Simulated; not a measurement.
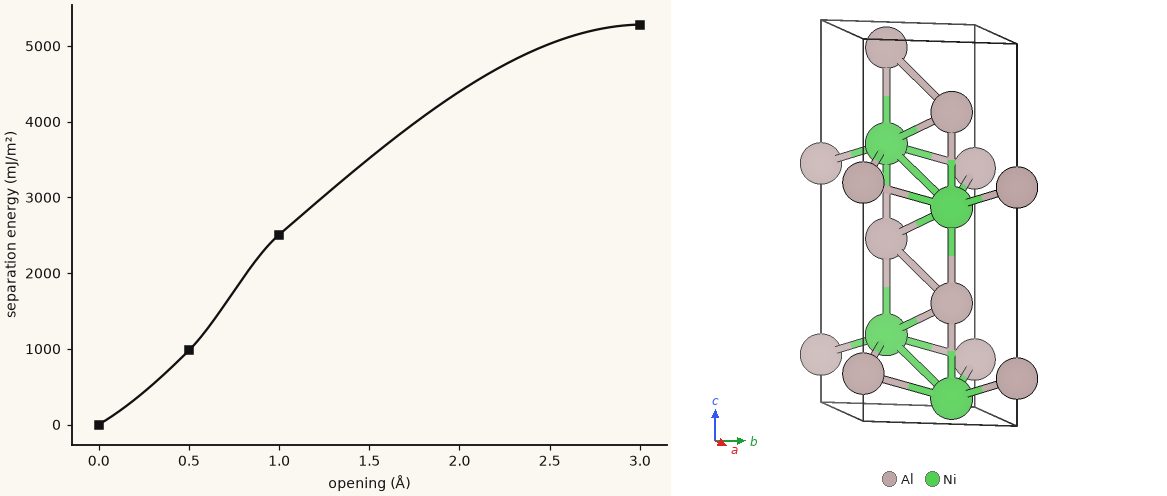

The plot gives the computed separation energy against opening for Al₃Ni₂, space group P-3m1 (No. 164). The cell is drawn beside the plot.

The given structure:
```yaml
crystal:
  lattice:
    - [-4.00314, 0.00000, 0.00000]
    - [-2.00157, -3.46682, 0.00000]
    - [0.00000, 0.00000, 9.71893]
  atoms:
    - { symbol: Al, position: [0.00000, 0.00000, 0.62445] }
    - { symbol: Al, position: [0.00000, 0.00000, 0.12445] }
    - { symbol: Al, position: [0.33333, 0.33333, 0.94834] }
    - { symbol: Al, position: [0.33333, 0.33333, 0.44834] }
    - { symbol: Al, position: [0.66667, 0.66667, 0.80056] }
    - { symbol: Al, position: [0.66667, 0.66667, 0.30056] }
    - { symbol: Ni, position: [0.33333, 0.33333, 0.69724] }
    - { symbol: Ni, position: [0.33333, 0.33333, 0.19724] }
    - { symbol: Ni, position: [0.66667, 0.66667, 0.05166] }
    - { symbol: Ni, position: [0.66667, 0.66667, 0.55166] }
```

Calculation: rigid opening of a crystal across a plane by lengthening cell vector c along the normal, one cut a cell, unrelaxed, by plane-wave density functional theory with PAW datasets, free energies less that of the undisturbed cell; scalar-relativistic. Level: PBEsol, no spin polarisation.

```json
{"setting": "wave cutoff", "value": "420 eV"}
{"setting": "k mesh", "value": "13×13×5"}
{"setting": "occupations", "value": "Gaussian"}
{"setting": "smearing width", "value": "0.15 eV"}
{"setting": "k shift", "value": "(0, 0, 0) (mesh steps)"}
{"setting": "start", "value": "relaxed"}
{"setting": "height of the cut", "value": "0 (fraction of cell vector c)"}
```

From this curve and the settings, what does the calculation give for the traction at the same points?

The traction goes from −0.03 GPa at opening 0.0 Å to 3.72 GPa at 3.0 Å, not monotonically, with a high of 29.98 GPa at 0.5 Å.

```
opening (Å)  traction (GPa)
        0.0           -0.03
        0.5           29.98
        1.0           28.70
        3.0            3.72
```

Note: no spin polarisation, a magnetic state may lie lower.

Timing: 4 of the runs behind this (PBEsol single point; inputs of 10 atoms) took 31 to 65 s of wall time each, on 2 threads of Arm Neoverse V2. Launch command: `dft run input.yaml --threads 2 --pin off --max-ram 5120MiB --backend cpu --events-out ev --progress --plain --runs-dir out`. The hosts were shared with other jobs. The program was a development build.
